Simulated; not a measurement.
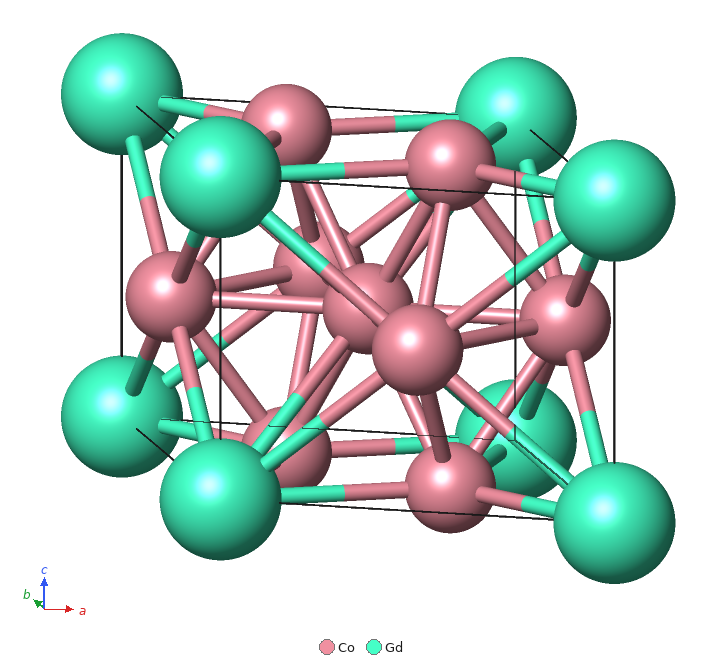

The figure gives a ball-and-stick picture of the atoms, viewed slightly off an axis. One conventional unit cell is framed, with atoms on its boundary repeated. Cell: a = 4.90 Å, b = 4.90 Å, c = 3.94 Å, α = 90.00°, β = 90.00°, γ = 120.00°.

The structure is a structure as deposited in the Crystallography Open Database, scaled to 96.7 % of the listed volume; no relaxation was done. The program was used for an electronic-structure calculation on it.

Q: State composition, symmetry and coordination.

A: The material is GdCo5. The space group is P6/mmm (No. 191); the lattice is primitive hexagonal. Type of structure: CaCu₅ type. Cell content 1 Gd, 5 Co; Z = 1. Around each Gd lie 18 Co at about 2.8 to 3.1 Å. The bonds build a three-dimensional framework.

Theory: DFT, PAW plane waves, PBE. Numerical settings: 420 eV cutoff, k-points about 0.37 Å⁻¹ apart, Gaussian smearing of 0.042 eV, collinear spins.

Q: Which atoms carry magnetic moments in this run, and how do they order?

A: The state reached is ferrimagnetic. Sizes: Gd 7.1 μB and Co 1.6 μB; net moment 0.3 μB in the run's cell of 12 atoms.

Q: Classify it as metallic or gapped, with the value.

A: No gap: in this calculation bands cross the Fermi level.

Q: What are the atomic charges by Bader's partition?

A: Gd +1.38 e; Co -0.28 e.

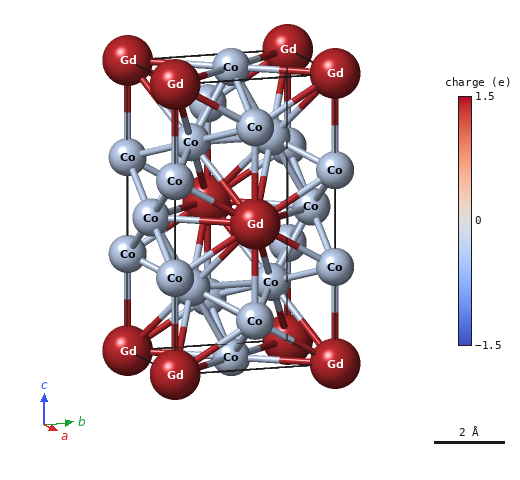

The atoms coloured by those charges. The run's cell of 12 atoms is drawn in a reduced setting, so axes and origin can differ from the first picture.

Q: Has the structure come to rest?

A: No. All forces vanish to within 0.01 eV/Å. The pressure is 2.5 GPa, so the cell would expand.

Run time: the run behind this (12 atoms in its input) took 5.3 min of wall time on 2 threads (processor not recorded). The program was a development build.
